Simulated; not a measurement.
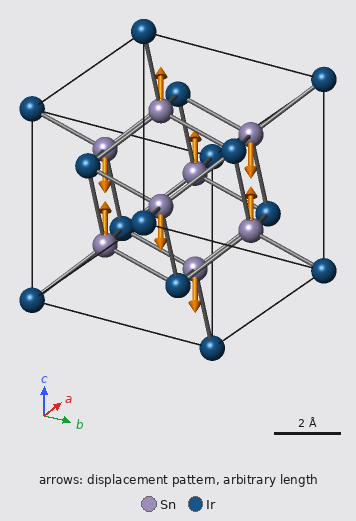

Phonons of crystalline Sn2Ir, space group Fm-3m (No. 225), at the zone centre. The optical levels lie at 134 (×3), 141 (×3) cm⁻¹. One mode is drawn. Displacements are drawn as orange arrows; their common scale and sign are arbitrary. Style: ball-and-stick. Shown: the conventional cell (4 times the calculation's cell), from a free direction. Lengths and directions refer to the drawn axes.

All numbers below come from DFT PBE, scalar-relativistic, plane waves, PAW. (plane-wave cutoff 420 eV; k-point mesh 12 × 12 × 12; occupations fermi dirac; smearing width 0.15 eV; no spin polarisation)

The frequencies depend somewhat on the k-mesh and the smearing.

### To which level does it belong?

The level at 141 cm⁻¹. This is the T₂g mode (triply degenerate; one member of the set is drawn), the highest optical level, Raman-active by symmetry. The Ir atoms stay at rest; all motion is along c; atoms of one kind move against one another, with no net shift of their sublattice.

Time and hardware: the PBE phonon run behind this took 6.9 min of wall time on one thread of Intel Xeon 6975P-C (Granite Rapids), with a peak memory of 1.9 GiB. The host was shared, so the time is rough. The program was a development build.
